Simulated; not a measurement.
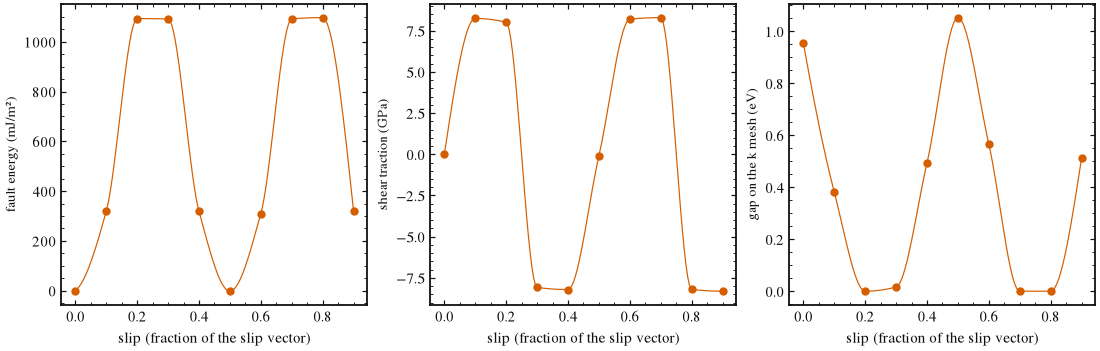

Plotted: fault energy, shear traction and gap on the k mesh against slip for Ga₂AsP, space group R3m (No. 160).

Structure:
```xyz
12
Lattice="0.0000 2.2645 -6.4086 -3.9222 0.0000 0.0000 1.9611 10.1901 0.0000" Properties=species:S:1:pos:R:3 pbc="T T T"
Ga   -0.4070    4.6784   -0.0480
Ga   -2.3681    8.0751   -0.0480
Ga   -2.3681    1.2817   -0.0480
Ga   -0.4070    2.4140   -3.1547
Ga   -2.3681    5.8107   -3.1547
Ga   -0.4070    9.2074   -3.1547
P    -0.4070    2.4140   -0.7989
P    -2.3681    5.8107   -0.7989
P    -0.4070    9.2074   -0.7989
As    1.5541   10.3396   -4.0091
As   -2.3681    3.5462   -4.0091
As   -0.4070    6.9429   -4.0091
```

Method: rigid slide of a crystal across a plane by tilting cell vector c, one fault a cell, unrelaxed, by plane-wave density functional theory with PAW datasets, free energies less that of the undisturbed cell; scalar-relativistic. Level: PBEsol, no spin polarisation.

- wave cutoff: 420 eV
- k mesh: 4×7×3
- occupations: Gaussian
- smearing width: 0.05 eV
- k shift: (0, 0, 0) (mesh steps)
- start: relaxed
- height of the cut: 0 (fraction of cell vector c)
- slip vector: (1, -1) (multiples of cell vectors a and b)

Question: How high is the barrier to slip, and is there a metastable fault?

Answer: The highest fault energy among the points, a lower bound to the barrier to rigid slip along this vector, is 1100 mJ/m² at slip 0.8; at slip 0.5 the energy lies below that of the undisturbed crystal (−2.3 mJ/m²), which is therefore not the lowest state along this slip.

Question: What does the shear traction do across the range?

Answer: It goes from 0.01 GPa at slip 0.0 to −8.31 GPa at 0.9, not monotonically, with a high of 8.30 GPa at 0.7.

Limits of the calculation: gap closes along the scan on a mesh chosen for the insulator; odd k mesh can miss points on the zone edge.

The computed values:

| slip (fraction of the slip vector) | fault energy (mJ/m²) | shear traction (GPa) | gap on the k mesh (eV) |
| --- | --- | --- | --- |
| 0.0 | 0.0 | 0.01 | 0.955 |
| 0.1 | 320.0 | 8.25 | 0.381 |
| 0.2 | 1093.3 | 8.01 | 0.000 |
| 0.3 | 1091.9 | −8.08 | 0.016 |
| 0.4 | 318.1 | −8.21 | 0.494 |
| 0.5 | −2.3 | −0.09 | 1.053 |
| 0.6 | 309.7 | 8.20 | 0.566 |
| 0.7 | 1092.1 | 8.30 | 0.000 |
| 0.8 | 1097.3 | −8.20 | 0.000 |
| 0.9 | 319.9 | −8.31 | 0.511 |

Time and hardware: 10 of the runs behind this (PBEsol single point; inputs of 12 atoms) took 20 to 30 s of wall time each (median 21 s), on 2 threads of Intel Xeon 6975P-C (Granite Rapids). Launch command: `dft run input.yaml --threads 2 --pin off --max-ram 5120MiB --backend cpu --events-out ev --progress --plain --runs-dir out`. The hosts were shared, so the times are rough. The program was a development build.
